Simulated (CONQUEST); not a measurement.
# Energy of LaBiSe2O along an even scaling of the cell

System: LaBiSe2O (P4/nmm, 10 atoms in the cell).
Method: Kohn-Sham DFT of a periodic cell, PBE, PseudoDojo NC PBE, no spin polarisation (CONQUEST 1.3).

The 7 runs differ only in the geometry, by an even scaling of the cell at fixed fractional positions. The structure derives from a Materials Project entry.

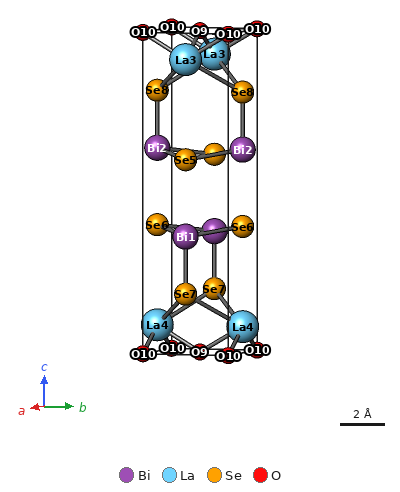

Figure 1. The structure of run 4 (ball-and-stick view of the cell of the calculation, seen at an oblique angle; atoms are numbered from 1 in the order of the input). An atom can appear more than once, as a periodic image.

**Input of run 4**
```
IO.Title LaBiSe2O
IO.Coordinates coords.dat
IO.FractionalAtomicCoords T
IO.Iprint 2
IO.Iprint_init 1
General.NumberOfSpecies 4
General.PseudopotentialType hamann
AtomMove.TypeOfRun static
AtomMove.FullStress T
Grid.PointsAlongX 48
Grid.PointsAlongY 48
Grid.PointsAlongZ 160
DM.SolutionMethod diagon
Diag.MPMesh T
Diag.GammaCentred T
Diag.MPMeshX 7
Diag.MPMeshY 7
Diag.MPMeshZ 2
Diag.kT 0.00183747
minE.SCTolerance 1e-6
SC.MaxIters 100
IO.AtomChargeOutput T
SC.KerkerPreCondition T
SC.KerkerFactor 0.3
SC.LinearMixingFactor 0.3
%block ChemicalSpeciesLabel
1 208.980 Bi
2 138.910 La
3 78.960 Se
4 16.000 O
%endblock
```

Command:
```bash
OMP_NUM_THREADS=1 Conquest
```

Lattice vectors (Å) and fractional positions of run 4:
```
   4.154044    0.000000    0.000000
   0.000000    4.154044    0.000000
   0.000000    0.000000   14.843668
Bi  0.000000  0.500000  0.367342
Bi  0.500000  0.000000  0.632658
La  0.000000  0.500000  0.918335
La  0.500000  0.000000  0.081665
Se  0.000000  0.500000  0.606683
Se  0.500000  0.000000  0.393317
Se  0.000000  0.500000  0.188438
Se  0.500000  0.000000  0.811562
O   0.500000  0.500000  0.000000
O   0.000000  0.000000  0.000000
```

Run 3 has the same physical settings and fractional positions; its lattice vectors (Å) are:
```
   4.126164    0.000000    0.000000
   0.000000    4.126164    0.000000
   0.000000    0.000000   14.744043
```

**Results, with one run withheld**

| run | volume per atom (Å³) | free energy per atom, from the lowest run given (meV) | pressure (GPa) | gap on the mesh (eV) |
| --- | --- | --- | --- | --- |
| 1 | 24.077 | 63.73 | 8.81 | 0.82 |
| 2 | 24.590 | 39.17 | 6.62 | 0.78 |
| 3 | 25.102 | ? | ? | ? |
| 4 | 25.614 | 8.91 | 2.95 | 0.71 |
| 5 | 26.127 | 2.06 | 1.36 | 0.68 |
| 6 | 26.639 | 0.00 | −0.07 | 0.65 |
| 7 | 27.151 | 2.18 | −1.31 | 0.62 |

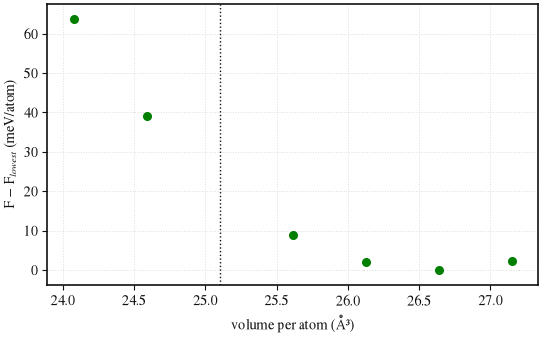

Figure 2. Free energy per atom of the runs given; the dotted line marks run 3.

What should run 3 give?

A cubic polynomial in V^(−2/3) (the Birch–Murnaghan form), fitted to the 6 runs given, misses them by at most 0.03 meV per atom. With x = V^(−2/3) − 0.11494 Å⁻², it reads F = 8.0786 + 5845 x + 1.0567e+06 x² + 1.339e+06 x³ (meV per atom). At run 3 it gives 21.11 meV per atom, and the run itself gives 21.14. The slope of the fit gives a pressure −dF/dV of 4.69 GPa there, and the run prints 4.70 GPa. The fit has its minimum at 26.622 Å³ per atom, where V d²F/dV² gives 70.4 GPa. Cell shape and fractional positions are held, so this is the stiffness under even scaling; the relaxed bulk modulus wasn't computed and can be far lower in a crystal of layers, chains or molecules like this one. The gap on the mesh goes, without turning, from 0.82 eV in run 1 to 0.62 eV in run 7; run 3 has 0.74 eV. These are gaps of this functional on this mesh, which can miss the band edges; they aren't the measured gap.

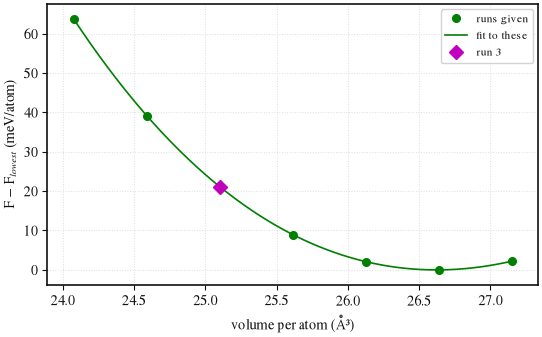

Figure 3. The fit and the withheld run.

**Some lines of the output (run 3)**
```
[...]
          DFT Total Energy                 :      -752.642151525080976 Ha
          Free Energy (E-TS)               :      -752.642162763318197 Ha
          DFT Total Energy                 :      -752.642153293590354 Ha
          Free Energy (E-TS)               :      -752.642161483514769 Ha
          DFT Total Energy                 :      -752.642156654162818 Ha
          Free Energy (E-TS)               :      -752.642161115476824 Ha
          DFT Total Energy                 :      -752.642157804209319 Ha
          Free Energy (E-TS)               :      -752.642161054132316 Ha
          DFT Total Energy                 :      -752.642157962732540 Ha
          Free Energy (E-TS)               :      -752.642160867261168 Ha
          DFT Total Energy                 :      -752.642158193474074 Ha
      | Free Energy as E-TS      =      -752.642160867261168 Ha
      |* DFT total energy        =      -752.642158193474074 Ha
    force: Average pressure:      4.70478189 GPa
```

Notes: Spin–orbit coupling is left out, which matters for Bi. With a small basis of atomic orbitals these values can differ much from converged plane-wave results.

Run times: 7 timed runs behind this (PBE equation of state) needed 4.1 to 5 min of wall time each (median 4.4 min), on one thread of AMD EPYC 9R45 (Zen 5). The hosts were shared with other jobs.
